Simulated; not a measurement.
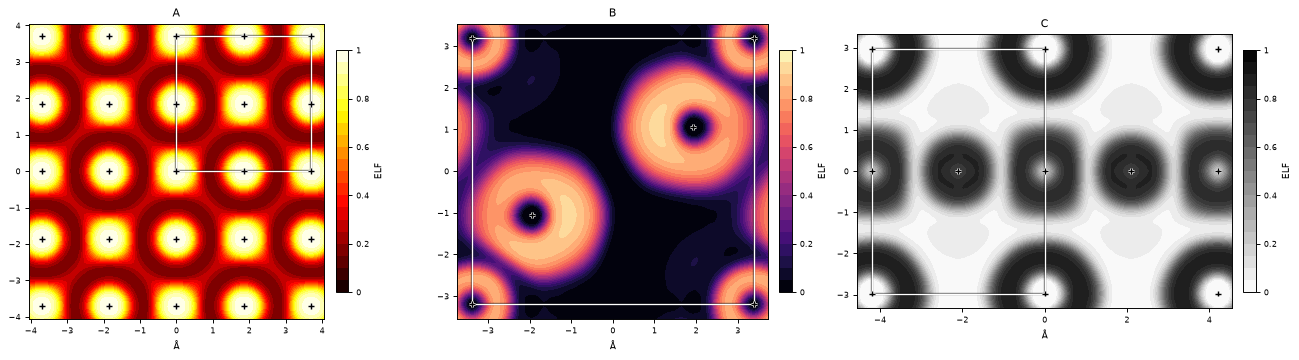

The ELF of 3 systems, each on a plane through atoms (crosses mark nuclei in the plane).

Method: DFT PBE, scalar-relativistic, plane waves, PAW.

System 1: BaHfO₃, the (110) plane of the conventional cell. Space group Pm-3m; a cell that goes back to a database of computed crystals (as listed there, or changed since), not necessarily the ambient phase.

```yaml
crystal:
  lattice:
    - [4.20621, 0.00000, 0.00000]
    - [0.00000, 4.20621, 0.00000]
    - [0.00000, 0.00000, 4.20621]
  atoms:
    - { symbol: Ba, position: [0.50000, 0.50000, 0.50000] }
    - { symbol: Hf, position: [0.00000, 0.00000, 0.00000] }
    - { symbol: O, position: [0.00000, 0.50000, 0.00000] }
    - { symbol: O, position: [0.00000, 0.00000, 0.50000] }
    - { symbol: O, position: [0.50000, 0.00000, 0.00000] }
```

System 2: CoH, the (100) plane of the conventional cell. Space group Fm-3m; a cell that goes back to a database of computed crystals (as listed there, or changed since), not necessarily the ambient phase; spin-polarised.

System 3: ZrS₂, the (110) plane of the conventional cell. Space group P-3m1; a cell that goes back to a database of computed crystals (as listed there, or changed since), not necessarily the ambient phase.

```
CELL_PARAMETERS angstrom
3.68521 0.00000 0.00000
-1.84260 3.19148 0.00000
0.00000 0.00000 6.75791
ATOMIC_POSITIONS crystal
Zr 0.00000 0.00000 0.00000
S 0.66667 0.33333 0.78568
S 0.33333 0.66667 0.21432
```

### Which map belongs to which system?

Panel A is system 2, CoH: the plane holds H and Co. Co–H (1.85 Å): the ELF climbs to about 0.95 towards the hydrogen. Panel B is system 3, ZrS₂: the plane holds Zr and S. Zr–S (2.57 Å): the ELF peaks at about 0.85 in the valence shell of S, 0.8 Å from its nucleus, and is about 0.40 at the midpoint. Panel C is system 1, BaHfO₃: the plane holds Ba, Hf and O. Hf–O (2.10 Å): the ELF peaks at about 0.85 in the valence shell of O, 0.6 Å from its nucleus, and drops to about 0.15 between the two atoms; no localised pair shows between them.

Run times: 3 timed runs behind this (PBE cell relaxation; inputs of 3 to 8 atoms) needed 1.4 to 50 s of wall time each, on 1 to 4 threads of Arm Neoverse V1 or Intel Xeon 6975P-C (Granite Rapids). Launch command of the longest: `dft run input.yaml --threads 1 --pin off --max-ram 2560MiB --backend cpu --events-out ev --progress --plain --runs-dir out`. The hosts were shared with other jobs. The program was a development build.
